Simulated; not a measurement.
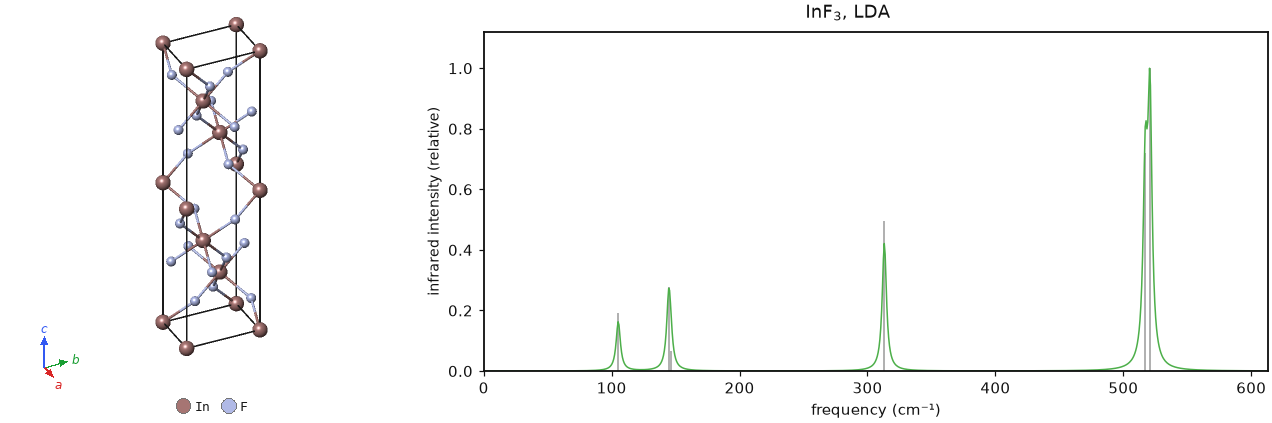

Infrared spectrum of the zone-centre phonons for InF₃, space group R-3c (No. 167). Lines are broadened by Lorentzians of 4 cm⁻¹ full width; the spectrum is scaled to its strongest line. These are zero-field (TO) frequencies; inactive modes don't show. The conventional cell is drawn beside the plot.

The strongest infrared line is at 520.8 cm⁻¹, followed by 517.2 (72 % of it), 313.2 (49 % of it) and 144.7 (28 % of it).

Calculation: infrared-active and silent optical phonons at the zone centre of an insulator with atoms at rest in the given cell, intensity summed over the level, zero macroscopic field, imaginary frequencies are negative; PAW. Level: LDA, no spin polarisation.

- wave cutoff: 420 eV
- k mesh: 6×6×6
- occupations: fixed
- pressure: 0 GPa

Structure:
```yaml
crystal:
  lattice:
    - [2.54184, 1.46753, 4.85285]
    - [-2.54184, 1.46753, 4.85285]
    - [0.00000, -2.93506, 4.85285]
  atoms:
    - { symbol: In, position: [0.00000, 0.00000, 0.00000] }
    - { symbol: In, position: [0.50000, 0.50000, 0.50000] }
    - { symbol: F, position: [0.90410, 0.59590, 0.25000] }
    - { symbol: F, position: [0.25000, 0.90410, 0.59590] }
    - { symbol: F, position: [0.59590, 0.25000, 0.90410] }
    - { symbol: F, position: [0.09590, 0.40410, 0.75000] }
    - { symbol: F, position: [0.75000, 0.09590, 0.40410] }
    - { symbol: F, position: [0.40410, 0.75000, 0.09590] }
```

Time and hardware: the LDA phonon run behind this took 5.4 min of wall time on 2 threads of virtual AMD Turin (Zen 5), with a peak memory of 2.2 GiB. The command was `dft run input.yaml --threads 2 --pin off --max-ram 6144MiB --backend cpu --events-out ev --progress --plain --runs-dir out`. The host was shared, and the program was a development build.
